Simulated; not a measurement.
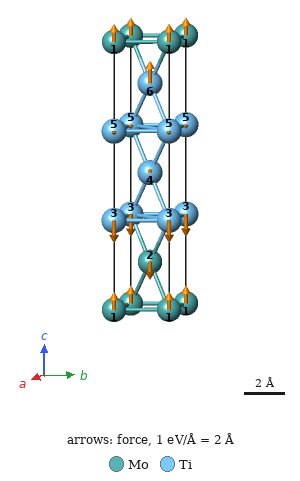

Starting geometry of a crystal of Ti2Mo (set up in Cmme) with the computed forces as orange arrows. A ball-and-stick model of the cell of the calculation, seen slightly off an axis.

Case: superlattice of 2 and 4 planes along [1 1 0].

Theory: DFT PBE, scalar-relativistic, plane waves, PAW. (plane-wave cutoff 420 eV; k-point mesh 14 × 14 × 4; occupations gaussian; smearing width 0.1 eV; no spin polarisation; cell and atoms relaxed; force threshold 0.01 eV/Å; at most 45 steps)

**Is this structure relaxed? If not, where do the atoms go?**

It isn't relaxed: the largest force vector, on Ti atoms, is 0.58 eV/Å. The atoms end up moving mostly along the starting forces (cosine between the two patterns 0.93). After 5 accepted moves (7 points after the start) the energy has fallen by 25.7 meV per atom. Largest force component: 0.58 eV/Å at the start, 0.0029 eV/Å at the end. The pressure goes from −2.95 to −0.01 GPa. The line search rejected the trial step at point 1 of the run, counted from 0. The SCF was repeated once at an unchanged geometry on a basis and grid sized afresh for the cell, which shifted the energy by less than 0.05 meV per atom at most. The largest moves relative to the cell, 0.18 Å, are those of Ti3 and Ti6. Ti3 goes along −c. By element the largest moves are Ti 0.18 Å, Mo 0.07 Å. Cell: a = b 2.792 → 2.802 Å (+0.4 %), c 13.677 → 13.761 Å (+0.6 %), γ 109.5° → 112.1°. Volume −0.5 %. Among the contacts that change: Mo1–Mo2 2.792 → 2.658 Å, Ti3–Ti4 2.792 → 2.910 Å, Mo1–Ti6 2.792 → 2.688 Å, Ti3–Ti3 3.224 → 3.128 Å. The space group stays Cmme (No. 67).

Timing: the PBE cell relaxation behind this (6 atoms in its input) took 91 s on 2 threads of Intel Xeon 6975P-C (Granite Rapids), with a peak memory of 0.88 GiB. The command was `dft run input.yaml --threads 2 --pin off --max-ram 5120MiB --backend cpu --events-out ev --progress --plain --runs-dir out`. The host was shared, and the program was a development build.
